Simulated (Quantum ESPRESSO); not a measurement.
**Energy of CrBr2 along an even scaling of the cell**

System: CrBr2 (C2/m, 3 atoms in the cell).
Method: Kohn-Sham DFT of a periodic cell, PBEsol, GBRV 1.5 PBEsol, spin-polarised (Quantum ESPRESSO 7.5).

The 7 runs differ only in the geometry, by an even scaling of the cell at fixed fractional positions. The structure derives from a Materials Project entry.

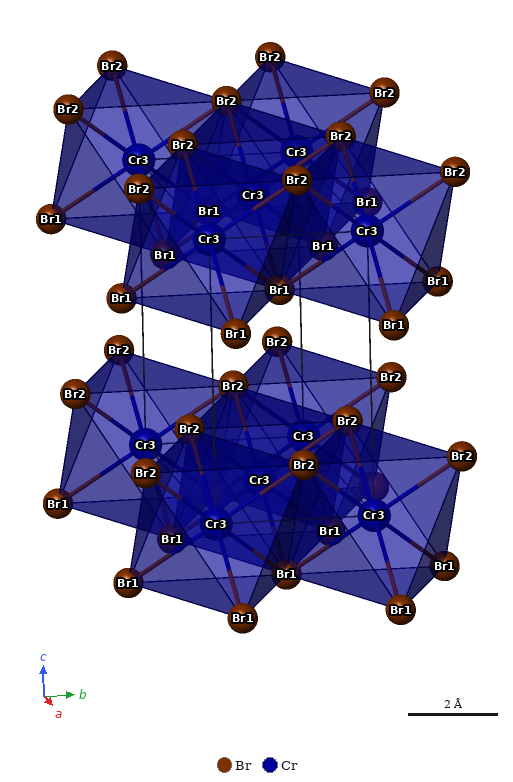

Figure 1. The structure of run 4 (polyhedral view of the cell 2 times as large as that of the calculation, set on its symmetry axes, seen slightly off an axis; polyhedra are completed across the faces of the cell; atoms are numbered from 1 in the order of the input).

**Input of run 4**
```
&CONTROL
  calculation = 'scf'
  prefix = 'pwscf'
  outdir = './tmp'
  pseudo_dir = './pseudo'
  tstress = .true.
  disk_io = 'nowf'
/
&SYSTEM
  ibrav = 0
  nat = 3
  ntyp = 2
  ecutwfc = 45
  ecutrho = 360
  nbnd = 24
  occupations = 'smearing'
  smearing = 'fd'
  degauss = 0.00367493
  nspin = 2
  starting_magnetization(1) = 0
  starting_magnetization(2) = 0.2143
/
&ELECTRONS
  conv_thr = 6d-10
  electron_maxstep = 120
  mixing_beta = 0.3
/
ATOMIC_SPECIES
Br    79.9040 br_pbesol_v1.4.uspp.F.UPF
Cr    51.9961 cr_pbesol_v1.5.uspp.F.UPF
CELL_PARAMETERS angstrom
   3.7446690000   -1.8310550000    0.0000000000
   3.7446690000    1.8310550000    0.0000000000
  -0.7268470000    0.0000000000    6.4659460000
ATOMIC_POSITIONS crystal
Br     0.3542260000    0.3542260000    0.7667720000
Br     0.6457740000    0.6457740000    0.2332280000
Cr     0.0000000000    0.0000000000    0.0000000000
K_POINTS automatic
8 8 4 0 0 0
```

Command:
```bash
OMP_NUM_THREADS=1 mpirun -n 2 pw.x -nk 2 -in pw.in > pw.out
```

Lattice vectors (Å) and fractional positions of run 4:
```
   3.744669   -1.831055    0.000000
   3.744669    1.831055    0.000000
  -0.726847    0.000000    6.465946
Br  0.354226  0.354226  0.766772
Br  0.645774  0.645774  0.233228
Cr  0.000000  0.000000  0.000000
```

Run 5 differs from it as follows:
```diff
-   3.7446690000   -1.8310550000    0.0000000000
-   3.7446690000    1.8310550000    0.0000000000
-  -0.7268470000    0.0000000000    6.4659460000
+   3.7694688552   -1.8431815455    0.0000000000
+   3.7694688552    1.8431815455    0.0000000000
+  -0.7316606966    0.0000000000    6.5087680824
```

**Results, with one run withheld**

```tsv
run	volume per atom (Å³)	free energy per atom, from the lowest run given (meV)	pressure (GPa)	gap on the mesh (eV)
1	27.783	0.00	−0.02	0.39
2	28.374	1.60	−0.88	0.39
3	28.966	6.20	−1.65	0.39
4	29.557	13.47	−2.33	0.39
5	30.148	?	?	?
6	30.739	34.81	−3.46	0.39
7	31.330	48.36	−3.93	0.39
```

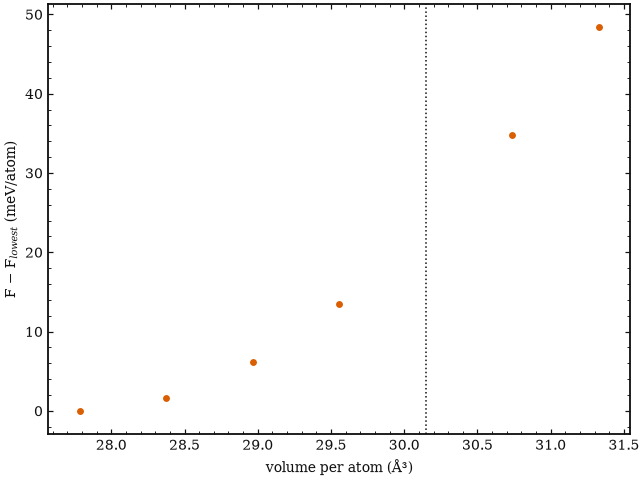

Figure 2. Free energy per atom of the runs given; the dotted line marks run 5.

Estimate the energy of run 5 from the others.

A cubic polynomial in V^(−2/3) (the Birch–Murnaghan form), fitted to the 6 runs given, misses them by at most 0.01 meV per atom. With x = V^(−2/3) − 0.10494 Å⁻², it reads F = 11.517 − 5638.5 x + 6.8056e+05 x² + 2.377e+06 x³ (meV per atom). At run 5 it gives 23.10 meV per atom, and the run itself gives 23.09. The slope of the fit gives a pressure −dF/dV of −2.90 GPa there, and the run prints −2.93 GPa. The fit has its minimum at 27.790 Å³ per atom, where V d²F/dV² gives 43.2 GPa. Cell shape and fractional positions are held, so this is the stiffness under even scaling; the relaxed bulk modulus wasn't computed and can be far lower in a crystal of layers, chains or molecules like this one.

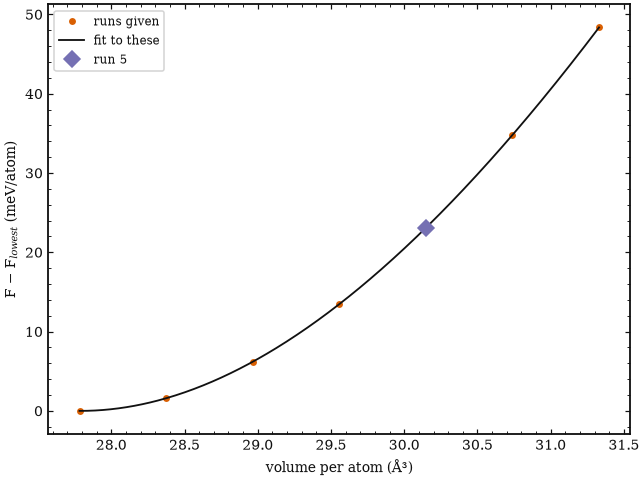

Figure 3. The fit and the withheld run.

**Some lines of the output (run 5)**
```
[...]
     total energy              =    -256.52696956 Ry
     total energy              =    -256.53005981 Ry
     total energy              =    -256.53050823 Ry
     total energy              =    -256.53063722 Ry
     total energy              =    -256.53065712 Ry
     total energy              =    -256.53066363 Ry
     total energy              =    -256.53066435 Ry
     total energy              =    -256.53066470 Ry
     total energy              =    -256.53066477 Ry
     the Fermi energy is     4.5414 ev
!    total energy              =    -256.53066483 Ry
     The total energy is F=E-TS. E is the sum of the following terms:
     Computing stress (Cartesian axis) and pressure
          total   stress  (Ry/bohr**3)                   (kbar)     P=      -29.28
```

Notes on the run: negative rho.

Time and hardware: 7 timed runs behind this (PBEsol single point; inputs of 3 atoms) took 2.8 to 3.3 min of wall time each (median 3.2 min), on 2 MPI ranks of Arm Neoverse V2. The hosts were shared, so the times are rough.
